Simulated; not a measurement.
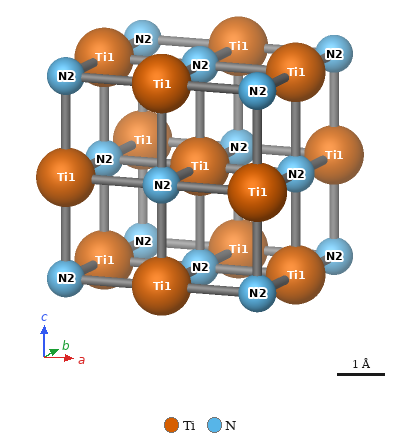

The starting structure (ball-and-stick view of the cell 4 times as large as that of the calculation, set on its symmetry axes, seen slightly off an axis; atoms are numbered from 1 in the order of the input).

## Run report: TiN, geometry relaxation

System: TiN (2 atoms in the cell).
Method: DFT PBE, scalar-relativistic, plane waves, PAW, no spin polarisation.

The structure was made by swapping elements on the sites of another compound; it need not be a known phase. It belongs to a series of runs on one base structure; here: Zr -> Ti on all its sites, cell and atoms relaxed. Figures and captions count atoms from 1; the log counts them from 0 in places.

### What the program printed
```
Engine: dft, x86_64-unknown-linux-gnu
Pseudopotentials: kind: paw
Pseudopotential: Ti, paw, valence charge 12, recommended cutoff 420 eV (normal), Ti.paw
Pseudopotential: N, paw, valence charge 5, recommended cutoff 420 eV (normal), N.paw
Functional definition: PBE
  parameter kappa = 0.804
  parameter beta = 0.06672455060314922
  exchange = pbe_x(kappa = kappa, mu = beta*pi^2/3)
  correlation = pbe_c(beta = beta)
Crystal: 2 atoms, lattice volume = 21.403 Å³
Basis set: ecut = 420 eV, 411 PW (Γ), exchange–correlation on 48×48×48 points (8 copies of the dense FFT grid, shifted against one another)
Bands: 13, of which v1, the nominal top of the filled ones, is band 9 counted from 1 (8 counted from 0)
Symmetry: 48 space group operations
Space group: Fm-3m (ITA 225), of the structure as read, at distance tolerance 2.8e-5 Å
k-points: 29 of 512
Non-local potential: Ti, projectors of the file, l = 0: 3, l = 1: 2, l = 2: 3, l = 3: 1
Non-local potential: N, projectors of the file, l = 0: 2, l = 1: 2, l = 2: 1
PAW form: soft (Blöchl's): semilocal exchange-correlation on the pseudo side does not see the compensation charge
PAW one-centre angular grid: Ti, 590 points (default); XC on 64 Gauss nodes
PAW one-centre angular grid: N, 110 points (default); XC on 64 Gauss nodes
Initial density: superposition of atomic densities (neutral atoms: chi_scale 0, normalization atom), corrected by the library's trained network
Initial wavefunctions: pseudopotential atomic-orbital guess
Functional: x = pbe(κ = 0.804, μ = 0.2195149727645171), c = pbe(β = 0.06672455060314922)
SCF iter   1: F=—  HF=-2886.913650 eV  |F-HF|=—  |Δ(HF+E_count)|=         —  Δρ=1.71e-3  dr2=4.29e-4  ethr=1.77e-3  ⟨swp⟩=4.2  Hψ=1797  notcnv=0
preconditioner: auto → none  [metal: Δε(μ)=0.041 eV  Ē_g=8.796 eV  σ=0.100 eV  W_gap=0.22  n_scr=8 (ndim 8)  ℏωp=24.1 eV  f_vac=0.000  D(μ)=1.76/eV (n_scr^D=14)  sad-step TF]
SCF iter   2: F=—  HF=-2886.913044 eV  |F-HF|=—  |Δ(HF+E_count)|=   6.06e-4  Δρ=9.46e-4  dr2=1.35e-4  ethr=2.52e-6  ⟨swp⟩=1.7  Hψ=660  notcnv=0
SCF iter   3: F=—  HF=-2886.913070 eV  |F-HF|=—  |Δ(HF+E_count)|=   2.63e-5  Δρ=1.86e-4  dr2=8.13e-6  ethr=7.93e-7  ⟨swp⟩=2.5  Hψ=514  notcnv=0
SCF iter   4: F=—  HF=-2886.913075 eV  |F-HF|=—  |Δ(HF+E_count)|=   4.37e-6  Δρ=5.10e-5  dr2=6.46e-7  ethr=4.78e-8  ⟨swp⟩=1.9  Hψ=409  notcnv=0
iter 5 did not close the SCF: its close was put off for the readings that it lacked (scf_convergence_deferred on its scf_iter line)
SCF iter   5: F=-2886.913074 eV  HF=-2886.913074 eV  |F-HF|=2.13e-8  |Δ(HF+E_count)|=   8.64e-8  Δρ=1.58e-5  dr2=3.82e-8  ethr=3.80e-9  ⟨swp⟩=2.9  Hψ=617  notcnv=0
SCF iter   6: F=-2886.913074 eV  HF=-2886.913074 eV  |F-HF|=1.36e-11  |Δ(HF+E_count)|=   4.24e-9  Δρ=1.02e-6  dr2=1.15e-10  ethr=2.25e-10  ⟨swp⟩=2.7  Hψ=1276  notcnv=0
SCF 1 converged in 6 iterations: F = -2886.913074 eV  dr2 = 1.15e-10
  greatest PAW one-centre occupation: 0.999 electrons in one spin orbital (limit 2), on the Ti atom at site 0 (counted from 0), in its partial waves of l = 0
relax step   1: F+E_penalty+E_count = -2886.91307445 eV  Δ(F+E_penalty+E_count) = +0.000e0 eV  max|allowed force component| = 1.854e-29 eV/Å  Δτ_max = 0.0000 Å  P = -24.116 GPa  Ω = 21.403 Å³  (6 SCF iters, dr2 threshold 1.00e-7 eV, accepted)
Crystal: 2 atoms, lattice volume = 19.310 Å³
Basis set: ecut = 420 eV, 339 PW (Γ), exchange–correlation on 48×48×48 points (8 copies of the dense FFT grid, shifted against one another)
Initial density: handed on by an earlier stage of this run
Initial wavefunctions: those handed on with the density
iter 1 solved again at ethr=4.49e-4 eV; its pass at ethr=3.10e-3 eV (dr2=7.63e-2 eV) is discarded
SCF iter   1: F=—  HF=-2887.116963 eV  |F-HF|=—  |Δ(HF+E_count)|=         —  Δρ=1.86e-2  dr2=7.64e-2  ethr=4.49e-4  ⟨swp⟩=1.0  Hψ=2315  notcnv=0
preconditioner: auto → none  [metal: Δε(μ)=0.047 eV  Ē_g=9.718 eV  σ=0.100 eV  W_gap=0.25  n_scr=8 (ndim 8)  ℏωp=25.4 eV  f_vac=0.000  D(μ)=1.78/eV (n_scr^D=14)]
SCF iter   2: F=—  HF=-2887.104181 eV  |F-HF|=—  |Δ(HF+E_count)|=   1.28e-2  Δρ=6.96e-3  dr2=1.21e-2  ethr=4.49e-4  ⟨swp⟩=2.2  Hψ=522  notcnv=0
SCF iter   3: F=—  HF=-2887.101879 eV  |F-HF|=—  |Δ(HF+E_count)|=   2.30e-3  Δρ=1.17e-3  dr2=3.40e-4  ethr=7.09e-5  ⟨swp⟩=1.6  Hψ=401  notcnv=0
SCF iter   4: F=—  HF=-2887.101838 eV  |F-HF|=—  |Δ(HF+E_count)|=   4.11e-5  Δρ=2.44e-4  dr2=4.13e-6  ethr=2.00e-6  ⟨swp⟩=2.3  Hψ=484  notcnv=0
SCF iter   5: F=—  HF=-2887.101837 eV  |F-HF|=—  |Δ(HF+E_count)|=   1.11e-6  Δρ=2.31e-5  dr2=9.39e-8  ethr=2.43e-8  ⟨swp⟩=2.3  Hψ=562  notcnv=0
SCF iter   6: F=-2887.101837 eV  HF=-2887.101837 eV  |F-HF|=2.56e-9  |Δ(HF+E_count)|=   6.43e-9  Δρ=4.38e-6  dr2=3.40e-9  ethr=5.52e-10  ⟨swp⟩=2.3  Hψ=1340  notcnv=0
SCF 2 converged in 6 iterations: F = -2887.101837 eV  dr2 = 3.40e-9
relax step   2: F+E_penalty+E_count = -2887.10183698 eV  Δ(F+E_penalty+E_count) = -1.888e-1 eV  max|allowed force component| = 1.183e-29 eV/Å  Δτ_max = 0.0000 Å  P = -1.767 GPa  Ω = 19.310 Å³  energy of the carried Pulay correction = +6.071e-3 eV  (6 SCF iters, dr2 threshold 2.00e-7 eV, accepted)
Crystal: 2 atoms, lattice volume = 19.162 Å³
iter 1 solved again at ethr=2.97e-6 eV; its pass at ethr=3.10e-3 eV (dr2=5.04e-4 eV) is discarded
SCF iter   1: F=—  HF=-2887.103053 eV  |F-HF|=—  |Δ(HF+E_count)|=         —  Δρ=1.54e-3  dr2=5.11e-4  ethr=2.97e-6  ⟨swp⟩=1.0  Hψ=1948  notcnv=0
preconditioner: auto → none  [metal: Δε(μ)=0.040 eV  Ē_g=9.652 eV  σ=0.100 eV  W_gap=0.22  n_scr=8 (ndim 8)  ℏωp=25.4 eV  f_vac=0.000  D(μ)=1.73/eV (n_scr^D=14)]
SCF iter   2: F=—  HF=-2887.102970 eV  |F-HF|=—  |Δ(HF+E_count)|=   8.34e-5  Δρ=5.84e-4  dr2=8.36e-5  ethr=2.97e-6  ⟨swp⟩=1.4  Hψ=415  notcnv=0
SCF iter   3: F=—  HF=-2887.102956 eV  |F-HF|=—  |Δ(HF+E_count)|=   1.40e-5  Δρ=1.01e-4  dr2=2.50e-6  ethr=4.92e-7  ⟨swp⟩=1.6  Hψ=401  notcnv=0
iter 4 did not close the SCF: its close was put off for the readings that it lacked (scf_convergence_deferred on its scf_iter line)
SCF iter   4: F=-2887.102956 eV  HF=-2887.102956 eV  |F-HF|=2.38e-9  |Δ(HF+E_count)|=   2.99e-7  Δρ=1.99e-5  dr2=2.81e-8  ethr=1.47e-8  ⟨swp⟩=2.3  Hψ=472  notcnv=0
iter 5 did not close the SCF: its close was put off for the readings that it lacked (scf_convergence_deferred on its scf_iter line)
SCF iter   5: F=-2887.102956 eV  HF=-2887.102956 eV  |F-HF|=5.48e-10  |Δ(HF+E_count)|=   5.86e-9  Δρ=2.04e-6  dr2=6.85e-10  ethr=1.65e-10  ⟨swp⟩=2.5  Hψ=595  notcnv=0
SCF iter   6: F=-2887.102956 eV  HF=-2887.102956 eV  |F-HF|=1.36e-11  |Δ(HF+E_count)|=  9.69e-11  Δρ=3.63e-7  dr2=2.04e-11  ethr=4.03e-12  ⟨swp⟩=1.0  Hψ=990  notcnv=0
SCF 3 converged in 6 iterations: F = -2887.102956 eV  dr2 = 2.04e-11
relax step   3: F+E_penalty+E_count = -2887.10295551 eV  Δ(F+E_penalty+E_count) = -1.119e-3 eV  max|allowed force component| = 1.481e-29 eV/Å  Δτ_max = 0.0000 Å  P = +0.342 GPa  Ω = 19.162 Å³  energy of the carried Pulay correction = +6.525e-3 eV  (6 SCF iters, dr2 threshold 2.00e-7 eV, accepted)
Initial wavefunctions: pseudopotential atomic-orbital guess (no wavefunctions were taken with the density)
iter 1 solved again at ethr=5.01e-8 eV; its pass at ethr=3.10e-3 eV (dr2=8.52e-6 eV) is discarded
SCF iter   1: F=—  HF=-2887.098927 eV  |F-HF|=—  |Δ(HF+E_count)|=         —  Δρ=4.80e-4  dr2=6.64e-6  ethr=5.01e-8  ⟨swp⟩=2.1  Hψ=2590  notcnv=0
preconditioner: auto → none  [metal: Δε(μ)=0.039 eV  Ē_g=9.641 eV  σ=0.100 eV  W_gap=0.21  n_scr=8 (ndim 8)  ℏωp=25.4 eV  f_vac=0.000  D(μ)=1.72/eV (n_scr^D=14)]
SCF iter   2: F=—  HF=-2887.098939 eV  |F-HF|=—  |Δ(HF+E_count)|=   1.20e-5  Δρ=2.29e-4  dr2=1.17e-6  ethr=3.91e-8  ⟨swp⟩=2.1  Hψ=480  notcnv=0
SCF iter   3: F=—  HF=-2887.098949 eV  |F-HF|=—  |Δ(HF+E_count)|=   1.01e-5  Δρ=2.67e-5  dr2=2.75e-8  ethr=6.91e-9  ⟨swp⟩=2.9  Hψ=622  notcnv=0
iter 4 did not close the SCF: its close was put off for the readings that it lacked (scf_convergence_deferred on its scf_iter line)
SCF iter   4: F=-2887.098949 eV  HF=-2887.098949 eV  |F-HF|=1.16e-9  |Δ(HF+E_count)|=   4.83e-8  Δρ=5.29e-6  dr2=1.57e-9  ethr=1.62e-10  ⟨swp⟩=2.0  Hψ=595  notcnv=0
iter 5 did not close the SCF: its close was put off for the readings that it lacked (scf_convergence_deferred on its scf_iter line)
SCF iter   5: F=-2887.098949 eV  HF=-2887.098949 eV  |F-HF|=1.77e-11  |Δ(HF+E_count)|=   1.42e-9  Δρ=6.78e-7  dr2=6.20e-11  ethr=9.24e-12  ⟨swp⟩=2.0  Hψ=514  notcnv=0
SCF iter   6: F=-2887.098949 eV  HF=-2887.098949 eV  |F-HF|=0.00e0  |Δ(HF+E_count)|=  1.41e-11  Δρ=5.27e-8  dr2=2.32e-13  ethr=1.00e-12  ⟨swp⟩=2.0  Hψ=1069  notcnv=0
SCF 4 converged in 6 iterations: F = -2887.098949 eV  dr2 = 2.32e-13
relax step   4: F+E_penalty+E_count = -2887.09894872 eV  Δ(F+E_penalty+E_count) = +4.007e-3 eV  max|allowed force component| = 6.804e-30 eV/Å  Δτ_max = 0.0000 Å  P = +0.020 GPa  Ω = 19.162 Å³  stress off target by 2.00e-2 GPa  SCF on the basis re-selected at this cell (its energy is not comparable with the rows above)  (6 SCF iters)
```

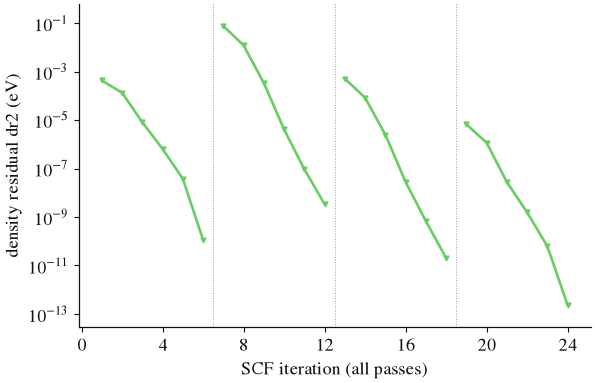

Convergence of the self-consistent field: density residual dr2 against the SCF iteration. The dotted lines part the SCF passes of the relaxation: geometry steps, rejected trials and re-solves on a re-selected basis. The passes take 6, 6, 6 and 6 iterations.

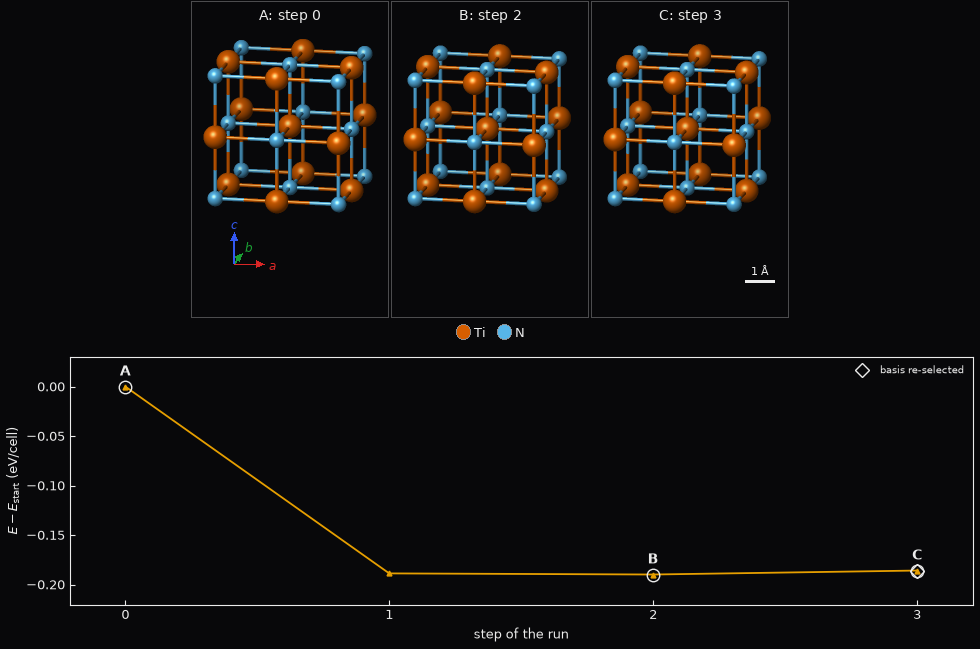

Frames of the relaxation (ball-and-stick view of the cell 4 times as large as that of the calculation, set on its symmetry axes, seen slightly off an axis) above the curves, on which the letters mark them (the first geometry is step 0 here and step 1 in the log).

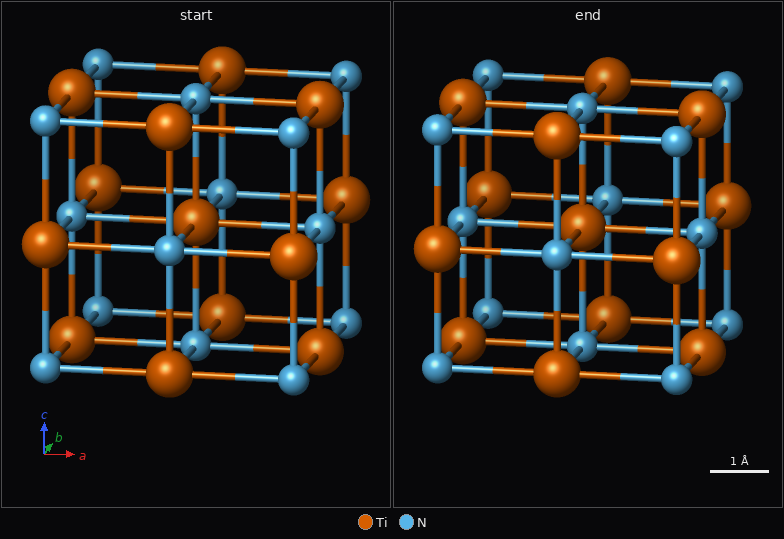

Before (left) and after (right) the relaxation, at one scale (ball-and-stick view of the cell 4 times as large as that of the calculation, set on its symmetry axes, seen slightly off an axis). No atom moves by more than 0.005 Å relative to the cell. Cell: a = b = c 4.407 → 4.248 Å (−3.6 %). Volume −10.5 %. Among the contacts that change: Ti1–N2 2.204 → 2.124 Å. The space group stays Fm-3m (No. 225). The energy falls by 0.190 eV per cell of the calculation in 2 geometry steps. All forces vanish by symmetry, so only the cell relaxes. Pressure: −24.12 GPa at the start and 0.02 GPa at the end. A last SCF at the same geometry on a re-selected plane-wave basis shifts the energy by +4.0 meV per cell of the calculation. (Atoms are counted from 1 in the order of the input.)

```
basis re-selected at this cell: Δ(F+E_penalty+E_count) = +4.007e-3 eV, ΔP = -0.322 GPa vs the last step (what re-selecting the basis moved, of the pressure what is left beyond the Pulay correction that the steps carried, after the strain that the cell walked since its last selection, with what the two solves' SCF thresholds leave and, on support functions, any second-order correction that the steps lacked; it is no measure of the basis error at this ecutwfc). This SCF's stress stands 2.00e-2 GPa from its target on what of the cell is left free (relax.cell.stress_tol is 5.00e-1 GPa) and its largest allowed force component is 6.80e-30 eV/Å (relax.f_tol is 5.00e-2 eV/Å): within both
SCF converged after 6 iterations
Free energy (F): -2887.098949 eV
Harris-Foulkes:  -2887.098949 eV  (|F-HF|=0.00e0)
Internal energy: -2887.090345 eV  (E = F + TS)
E sigma→0 (E₀):  -2887.094647 eV
Entropy (-TS):   -0.008603 eV (-4.302 meV/atom)
Fermi energy:    17.072397 eV
--- Per-component energies (eV) ---
  E_band       = -93.202732
  E_kinetic    = 406.311998
  E_local      = -791.148050  (includes V_loc(G=0)·N_el)
  E_nonlocal   = 51.306222
  E_hartree    = 315.175941
  E_xc         = -159.757732
  E_vxc        = -201.391948  (∫ρ·V_xc dr)
  E_paw        = -1174.014942  (= ΣΔE_a)
  E_vpaw       = -188.633064  (= ΣTr[D̂ρ^β])
  E_aug_tail   = 0.000218  (compensation charges beyond the density's cutoff)
  E_ewald      = -1534.963999
  E_smearing   = -0.008603  (= −TS)
  E_closure    = 0.000000  (closes the sum)
  Σ components = -2887.098949   (vs F -2887.098949, Δ=0.00e0)
--- Forces (eV/Å), atoms counted from 1 ---
  atom   1  Ti     0.00000000    -0.00000000     0.00000000
  atom   2  N     -0.00000000     0.00000000     0.00000000
  max |Σ_I F_I| component: 1.16e-29 eV/Å
--- Stress (GPa, compression-positive) ---
        0.020008      -0.000000      -0.000000
       -0.000000       0.020008      -0.000000
       -0.000000      -0.000000       0.020008
  P = ⅓ Tr σ = 0.0200 GPa (0.200 kbar)
--- Band table (eV; the first three rows and the last of 29) ---
  k-point 0: bands = ["-40.7776", "-16.7688", "-16.7688", "-16.7688", "-0.0437", "15.0024", "15.0024", "15.0024", "16.4513", "16.4513", "16.4513", "17.6434", "17.6434"]
  k-point 1: bands = ["-40.7637", "-16.8664", "-16.7769", "-16.7769", "0.2532", "13.6379", "14.0206", "14.0206", "16.8072", "16.8072", "17.0346", "18.7637", "18.7637"]
  k-point 2: bands = ["-40.7300", "-17.0956", "-16.7962", "-16.7962", "1.0302", "11.5151", "12.7385", "12.7385", "17.5365", "17.5365", "17.7554", "20.6104", "20.6104"]
  k-point 28: bands = ["-40.6508", "-17.1356", "-17.1356", "-16.9922", "1.8253", "11.5831", "11.5831", "11.6966", "17.9747", "17.9747", "19.4410", "20.1604", "20.9179"]
--- Relaxed structure (3 steps of the walk, 3 accepted, 1 SCFs on fresh bases) ---
  F+E_penalty+E_count = -2887.09894872 eV   max|allowed force component| = 6.804e-30 eV/Å   (the final SCF, on the basis selected at the relaxed cell)
  cell:  # Å, volume = 19.1617 Å³
    - [1.2738430082238966e-35, 2.123902860610871, 2.123902860610871]
    - [2.123902860610871, -4.458450528783642e-34, 2.123902860610871]
    - [2.123902860610871, 2.123902860610871, -2.5476860164477955e-34]
  atoms:
    - { symbol: Ti, position: [0.5, 0.5, 0.5] }
    - { symbol: N, position: [2.7311233114922506e-35, -1.4565990994628304e-35, -3.277347973790639e-35] }
```

### Trajectory as extended XYZ (Å, eV, eV/Å), 4 frames, from step=1 to step=4
```
2
Lattice="0.0000 2.2037 2.2037 2.2037 0.0000 2.2037 2.2037 2.2037 0.0000" Properties=species:S:1:pos:R:3:forces:R:3 step=1 energy=-2886.91307 pressure_GPa=-24.12
Ti    2.2037    2.2037    2.2037    0.0000   0.0000   0.0000
N     0.0000    0.0000    0.0000    0.0000   0.0000   0.0000
2
Lattice="0.0000 2.1294 2.1294 2.1294 0.0000 2.1294 2.1294 2.1294 0.0000" Properties=species:S:1:pos:R:3:forces:R:3 step=2 energy=-2887.10184 pressure_GPa=-1.77
Ti    2.1294    2.1294    2.1294    0.0000   0.0000   0.0000
N     0.0000    0.0000    0.0000    0.0000   0.0000   0.0000
2
Lattice="0.0000 2.1239 2.1239 2.1239 0.0000 2.1239 2.1239 2.1239 0.0000" Properties=species:S:1:pos:R:3:forces:R:3 step=3 energy=-2887.10296 pressure_GPa=0.34
Ti    2.1239    2.1239    2.1239    0.0000   0.0000   0.0000
N     0.0000    0.0000    0.0000    0.0000   0.0000   0.0000
2
Lattice="0.0000 2.1239 2.1239 2.1239 0.0000 2.1239 2.1239 2.1239 0.0000" Properties=species:S:1:pos:R:3:forces:R:3 step=4 energy=-2887.09895 pressure_GPa=0.02
Ti    2.1239    2.1239    2.1239    0.0000   0.0000   0.0000
N     0.0000    0.0000    0.0000    0.0000   0.0000   0.0000
```

The run was set up as follows.

### Input file
```yaml
crystal:
  lattice:
    - [0.0, 2.2036833895, 2.2036833895]
    - [2.2036833895, 0.0, 2.2036833895]
    - [2.2036833895, 2.2036833895, 0.0]
  atoms:
    - { symbol: Ti, position: [0.5, 0.5, 0.5] }
    - { symbol: "N", position: [0.0, 0.0, 0.0] }
basis:
  ecutwfc: 420
kpoints:
  mp_grid: { grid: [8, 8, 8] }
hamiltonian:
  xc: pbe
scf:
  occupations: { method: gaussian, width: 0.1 }
output:
  forces: true
  stress: true
  eigenvalues: true
relax:
  adjacent_minimum: "off"
  f_tol: 0.05
  max_steps: 60
  cell: { stress_tol: 0.5 }
```

Run as:
```bash
dft run input.yaml --threads 1 --pin off --max-ram 2560MiB --backend cpu --events-out ev --progress --plain --runs-dir out
```

### Summary

| quantity | value |
| --- | --- |
| outcome | converged |
| space group (tolerance 0.01 Å) | Fm-3m (225) |
| electrons treated | 17 |
| free energy | −2887.0989 eV |
| Fermi energy | 17.072 eV |
| gap on the k-point mesh | none (metallic) |
| pressure | 0.02 GPa |
| final volume | 19.16 Å³ |
| largest force (length of the vector) at the end | under 0.001 eV/Å |
| final cell | a = 3.004 Å, b = 3.004 Å, c = 3.004 Å, α = 60.00°, β = 60.00°, γ = 60.00° |
| hardware | 1 thread of AMD EPYC (Zen 3), 32 GiB of memory available, shared host |
| wall time | 2.9 s |
| peak memory | 0.35 GiB |

The cell holds an odd number of electrons but the run has no spin polarisation.
